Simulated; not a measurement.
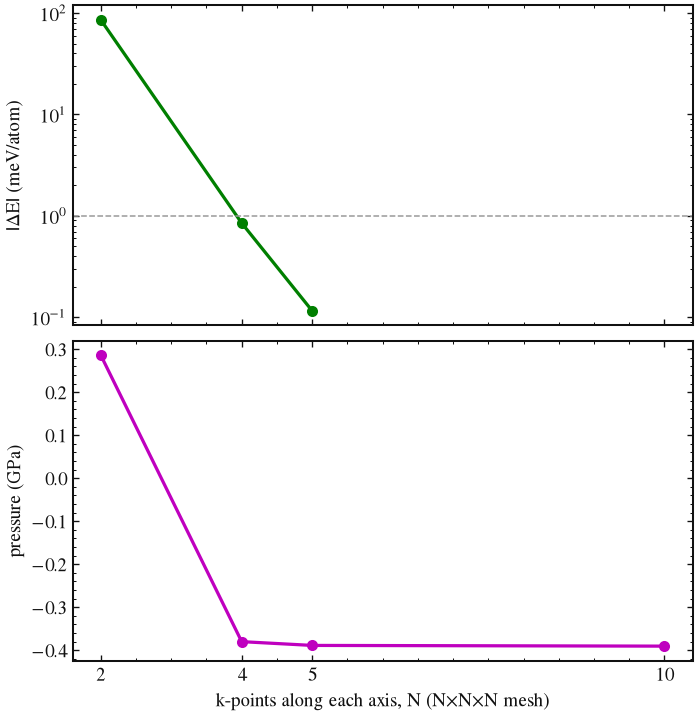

Scan of the k-point mesh.
The run: CsI (Pm-3m, 2 atoms in the cell), by DFT, r2SCAN, PAW with the program's default frozen-core files, scalar-relativistic; cutoff 500 eV, Fermi–Dirac smearing of 0.02 eV.
ΔE is the free energy less its value at the densest setting, 10×10×10.
Dashed lines or grey bands mark the tolerance: 1 meV/atom.

### From which setting is the free energy converged to 1 meV/atom?

The free energy is within 1 meV/atom of the densest setting's value from 4×4×4 on. It is off by 86 meV/atom at 2×2×2 (always above it).

### How does the pressure behave (tolerance 0.1 GPa)?

The pressure is within 0.1 GPa of the densest setting's value from 4×4×4 on. It is 0.29 GPa at 2×2×2 and −0.39 GPa at 10×10×10.

Time and hardware: 4 timed runs behind this (inputs of 2 atoms) took 3.5 to 7.7 s of wall time each, on one thread of Intel Xeon 6975P-C (Granite Rapids). The hosts were shared, so the times are rough. The program was a development build.
